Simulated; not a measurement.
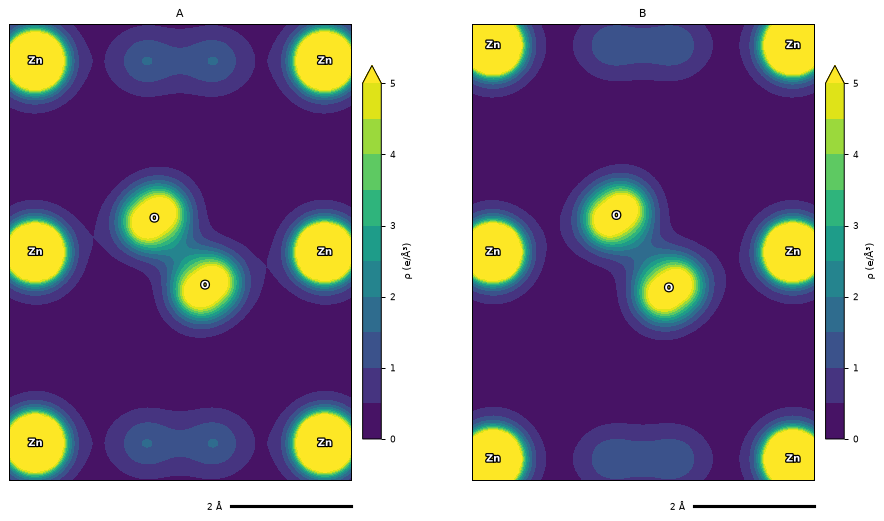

ZnO2. The valence electron density of two cells that differ in size and shape, on the (011) plane of each (indices in the axes of the calculation cell), at one length scale and on one colour scale: B has 10.4 Å³ an atom and A 9.2.

Theory: DFT PBEsol, scalar-relativistic, plane waves, PAW.

Core electrons are frozen (PAW), and the valence fields are smoothed inside the atomic spheres.

The larger cell:

```cif
data_structure
_symmetry_space_group_name_H-M 'P 1'
_symmetry_Int_Tables_number 1
_cell_length_a 5.0004
_cell_length_b 5.0004
_cell_length_c 5.0004
_cell_angle_alpha 87.155
_cell_angle_beta 87.155
_cell_angle_gamma 87.155
_cell_volume 124.58
loop_
_atom_site_label
_atom_site_type_symbol
_atom_site_fract_x
_atom_site_fract_y
_atom_site_fract_z
_atom_site_occupancy
Zn1 Zn 0.00000 0.50000 0.50000 1
Zn2 Zn 0.50000 0.50000 0.00000 1
Zn3 Zn 0.50000 0.00000 0.50000 1
Zn4 Zn 0.00000 0.00000 0.00000 1
O1 O 0.41246 0.08754 0.91246 1
O2 O 0.08754 0.91246 0.41246 1
O3 O 0.91246 0.41246 0.08754 1
O4 O 0.58754 0.58754 0.58754 1
O5 O 0.41246 0.41246 0.41246 1
O6 O 0.08754 0.58754 0.91246 1
O7 O 0.91246 0.08754 0.58754 1
O8 O 0.58754 0.91246 0.08754 1
```

The smaller cell: a = 4.826 Å, b = 4.826 Å, c = 4.826 Å, α = 82.67°, β = 82.67°, γ = 82.67°.

### What changes from the larger cell to the smaller?

From the larger cell to the smaller, the shortest O–O contact goes from 1.49 to 1.40 Å, and the density at its midpoint from 1.7 to 2.2 e/Å³; the pressure goes from −11 to 11 GPa; the Kohn–Sham gap goes from 1.1 eV to metallic.

Of two timed runs behind this (PBEsol single point; inputs of 12 atoms), the shorter took 8.3 s of wall time and the longer 9.2 s, on 4 threads of Intel Xeon Platinum 8259CL (Skylake/Cascade Lake). Launch command: `dft run input.yaml --threads 4 --pin off --max-ram 8192MiB --backend cpu --events-out ev --progress --plain --runs-dir out`. The hosts were shared, so the times are rough. The program was a development build.
